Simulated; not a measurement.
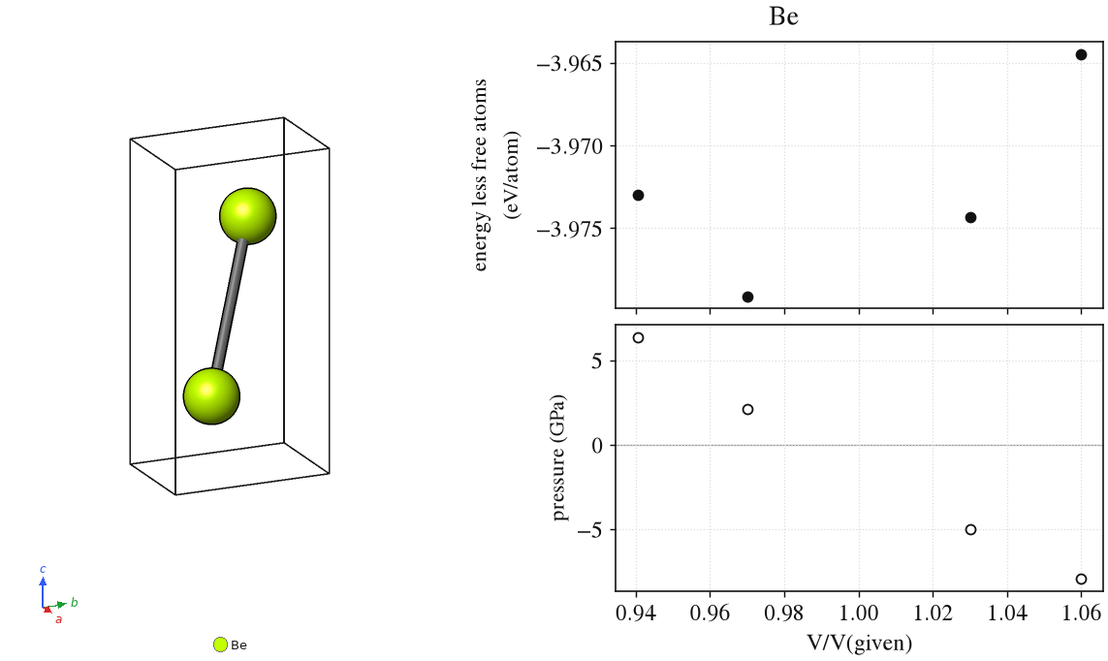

The figure shows the energy less free atoms and pressure against V/V(given) for Be, space group P6_3/mmc (No. 194). The conventional cell is drawn beside the plot.

The given structure:
```yaml
crystal:
  lattice:
    - [2.26478, 0.00000, 0.00000]
    - [-1.13239, 1.96136, 0.00000]
    - [0.00000, 0.00000, 3.57410]
  atoms:
    - { symbol: Be, position: [0.33333, 0.66667, 0.75000] }
    - { symbol: Be, position: [0.66667, 0.33333, 0.25000] }
```

Calculation: periodic Kohn-Sham DFT of a crystal at fixed atoms, scaled to the stated factor times the given cell; pressure positive in compression, energy less spherical unpolarised free atoms. Level: PBEsol.

method all-electron LAPW; relativity scalar; k mesh 21×21×11; occupations Fermi–Dirac; smearing width 0.05 eV; basis error target 0.5 (meV/atom); nucleus Gaussian.

V(given) is 7.94 Å³/atom.

The point at V/V(given) 1.000 is left out of the plot. What does the calculation give there?

```json
{"V/V(given)": "1.000", "energy less free atoms (eV/atom)": "-3.9793", "pressure (GPa)": "-1.7"}
```

Note: shape and atomic fractions are frozen while scaling, which makes layered, chain and framework solids too stiff.

Cost: 5 timed runs behind this (inputs of 2 atoms) took 7.7 to 9.4 s of wall time each (median 7.9 s), on one thread (processor not recorded). The program was a development build.
